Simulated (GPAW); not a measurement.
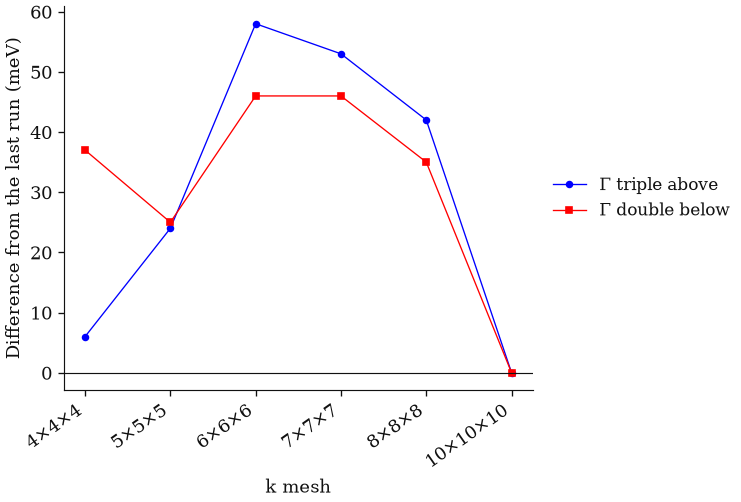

Levels of CsCl-type LaZn, space group Pm-3m (No. 221), 2 atoms in the cell (cubic a = 3.750 Å), a metal, as the k mesh is raised at fixed smearing. Each is counted from the Fermi level of its run and named by k point, degeneracy (spin aside) and its side in the last run. Method: LDA, the program's PAW data sets (release 1.2.1) made for this functional, no spin polarisation, no spin-orbit coupling, 800 eV cutoff, Fermi-Dirac smearing of 0.05 eV (GPAW 26.7.0).

Question: How do these levels converge with the mesh?

Answer: They lie up to 58 meV from the last run, and don't all move alike. The last step, from 8×8×8 to 10×10×10, still moves them by up to 42 meV.

| k mesh | Γ triple above (eV) | Γ double below (eV) |
| --- | --- | --- |
| 4×4×4 | 1.653 | −0.386 |
| 5×5×5 | 1.671 | −0.398 |
| 6×6×6 | 1.705 | −0.377 |
| 7×7×7 | 1.700 | −0.377 |
| 8×8×8 | 1.689 | −0.388 |
| 10×10×10 | 1.647 | −0.423 |

One-centre terms of the f shell are cut off. Spin-orbit coupling is left out, which matters for La.

Run times: 6 timed runs behind this took 13 to 57 s of wall time each (median 23 s), on one thread of Arm Neoverse V1. The hosts were shared, so the times are rough.
